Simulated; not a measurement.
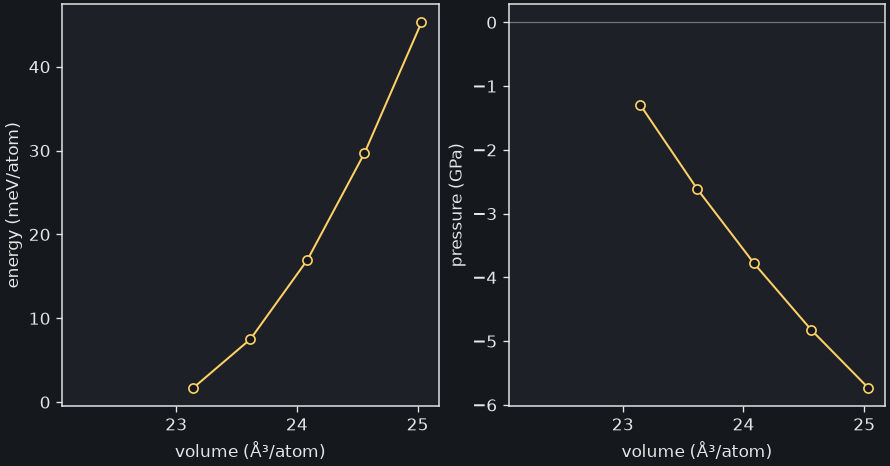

The picture above shows the energy and pressure against volume for InGaP₂, space group R3m (No. 160).

Cell as given: a = 7.035 Å, b = 7.035 Å, c = 7.035 Å, α = 33.50°, β = 33.50°, γ = 33.50°; 4 atoms.

How it was computed, with an electronic-structure code: all-electron LAPW DFT, no spin polarisation; energies at scaled volumes of the given cell, shape and fractions fixed, counted from the fit's minimum, third-order Birch-Murnaghan fit. Level: PBEsol.

k mesh 8×8×8; occupations Fermi–Dirac; smearing width 0.05 eV; potentials all electron LAPW, scalar relativistic; program settings basis error eV/atom 0.001.

The points at volume 22.20 Å³/atom and 22.67 Å³/atom are left out of the plot. What values does the calculation give there?

```
volume (Å³/atom)  energy (meV/atom)  pressure (GPa)
           22.20               2.98            1.85
           22.67               0.03            0.19
```

Limits of the calculation: the atomic fractions, and in a volume scan the shape, are frozen while scaling, which makes layered, chain and framework solids too stiff.

The PBEsol equation of state behind this (4 atoms in its input) took 5.4 min on 2 threads of Arm Neoverse V2. The host was shared with other jobs. The program was a development build.
